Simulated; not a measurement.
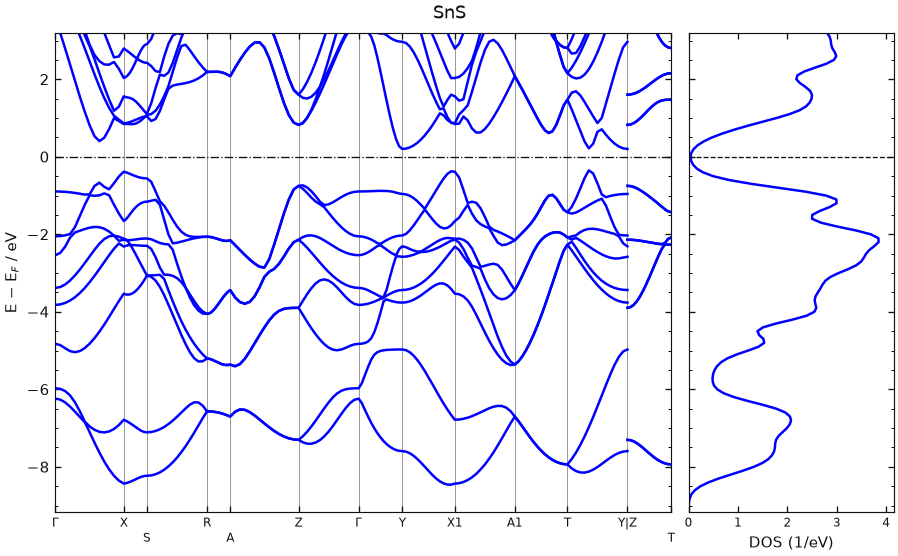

Band structure and density of states. Energies are counted from the Fermi level. The DOS curve is built from the levels of the k mesh with Gaussians 0.55 eV wide, which also blur the band edges; ripples of that width can come from the mesh.

The material is SnS, space group Cmcm, 4 atoms in the primitive cell; a = 6.10 Å, b = 6.10 Å, c = 4.18 Å, α = 90.00°, β = 90.00°, γ = 140.27°.

Method: PBEsol, PseudoDojo standard (PBEsol files), no spin polarisation, no spin-orbit coupling, 7×7×7 k mesh, 980 eV cutoff.

What does the band structure say about the gap?

The material is gapped. The gap along this path is 0.55 eV, from the valence-band top between T and Y to the conduction-band bottom at Y; the smallest direct gap, between T and Y, is only slightly larger at 0.57 eV. At X the top valence band lies only 0.03 eV lower.

What are the direct gaps at Y, A1 and S?

The direct gaps are 1.16 eV at Y, 4.23 eV at A1 and 1.60 eV at S.

The cell was measured hot, at 905 K. Spin-orbit coupling is left out, which matters for Sn. LDA, GGA and most meta-GGA functionals understate gaps. The cell is at −4 GPa in this functional. Measurements of this composition are mostly on another form, of space group No. 62. In reduced coordinates of the cell that was run, X is (0.283, 0.283, 0), S is (0, 0.5, 0), R is (0, 0.5, 0.5), A is (0.283, 0.283, 0.5), Z is (0, 0, 0.5), Y is (−0.5, 0.5, 0), X1 is (−0.283, 0.717, 0), A1 is (−0.283, 0.717, 0.5) and T is (−0.5, 0.5, 0.5).

Time and hardware: the PBEsol band structure behind this (4 atoms in its input) needed 42 s (wall time) on 2 threads of Arm Neoverse V1, with a peak memory of 1.1 GiB. Command: `dft run input.yaml --threads 2 --pin off --max-ram 5120MiB --backend cpu --events-out ev --progress --plain --runs-dir out`. The host was shared, and the program was a development build.
